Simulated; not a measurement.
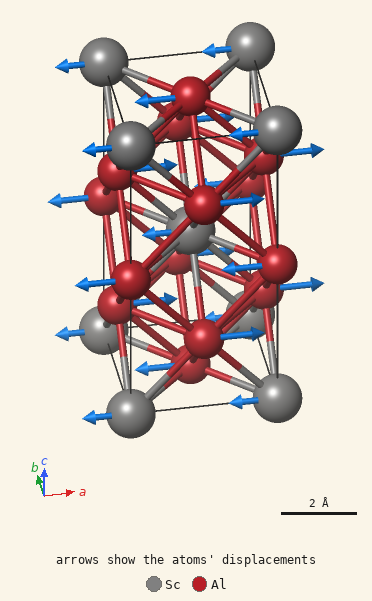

One vibrational mode of solid ScAl$_{3}$ relaxed at 3 GPa at the zone centre. The blue arrows are the displacements of the atoms (eigenvector over the root of the mass), of arbitrary overall length and sign. Style: ball-and-stick. Shown: the conventional cell (2 times the calculation's cell), from a free direction. Lengths and directions refer to the drawn axes.

Computed with an electronic-structure code, DFT PBE, scalar-relativistic, plane waves, PAW.

Input file:
```yaml
crystal:
  lattice:
    - [-1.9912128604, 1.9912128604, 4.3539269292]
    - [1.9912128604, -1.9912128604, 4.3539269292]
    - [1.9912128604, 1.9912128604, -4.3539269292]
  atoms:
    - { symbol: Sc, position: [0.0, 0.0, 0.0] }
    - { symbol: Al, position: [0.75, 0.25, 0.5] }
    - { symbol: Al, position: [0.25, 0.75, 0.5] }
    - { symbol: Al, position: [0.5, 0.5, 0.0] }
basis:
  ecutwfc: 420
kpoints:
  mp_grid: { grid: [14, 14, 14] }
hamiltonian:
  xc: pbe
scf:
  occupations: { method: fermi_dirac, width: 0.15 }
output:
  eigenvalues: true
phonons:
  method: dfpt
  eigenvectors: true
```

Launched with:
```bash
dft run input.yaml --threads 1 --pin off --max-ram 3072MiB --backend cpu --events-out ev --progress --plain --runs-dir out
```

The frequencies depend somewhat on the k-mesh and the smearing.

Q: What mode is this, and where does it lie in the spectrum?

A: This is the E_u mode (doubly degenerate; one member of the set is drawn) at 6.63 THz, optical level 2 of 6, counted from below, infrared-active by symmetry. The Al (4d) sublattice moves against the Al (2b) and Sc sublattices, along a; the kinetic energy is shared as Al 80 %, Sc 20 %. In this calculation the crystal has no gap, so free carriers would screen its infrared response.

The PBE phonon run behind this took 5.1 min on one thread of Intel Xeon Platinum 8259CL (Skylake/Cascade Lake), with a peak memory of 1.7 GiB. The host was shared with other jobs. The program was a development build.
